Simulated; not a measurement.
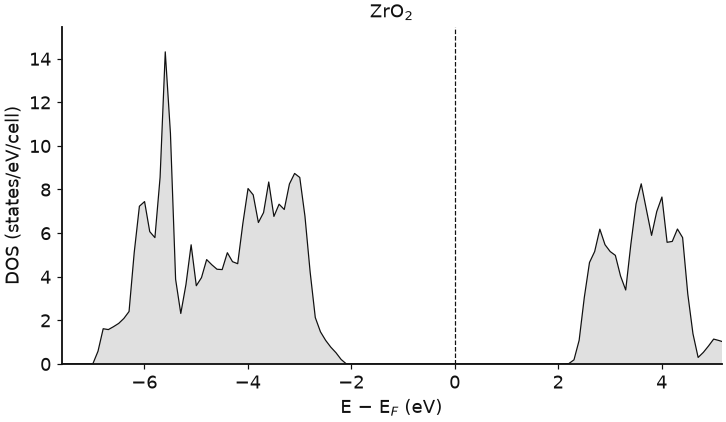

Density of states of rutile-type ZrO$_{2}$, space group P4_2/mnm, 6 atoms in the cell (a = 4.868 Å, c = 3.259 Å (tetragonal axes)). Level of theory: PBEsol, Zr d U = 5 eV, built-in PAW, no spin polarisation, no spin-orbit coupling, 5×5×6 k mesh in the self-consistent step, 420 eV cutoff, Fermi-Dirac smearing of 0.05 eV. Energies are counted from the Fermi level.

There is a gap; over the k points computed it is 4.32 eV. Within the window shown, the tallest peak of the filled states lies 3.4 eV under the valence-band top, at about 14 states per eV and cell.

The density of states comes from the program's own step for it, whose mesh and broadening can differ from those of the self-consistent step. Odd divisions of the mesh miss points on the zone boundary, where band edges often lie, so the gap on the mesh can be too wide. The PAW data sets were made with another functional. The usual form of ZrO2 is monoclinic.

The run behind this (6 atoms in its input) took 5.7 s on 2 threads of Arm Neoverse V2. Launch command: `dft run input.yaml --threads 2 --pin off --max-ram 5632MiB --backend cpu --events-out ev --progress --plain --runs-dir out`. The host was shared, and the program was a development build.
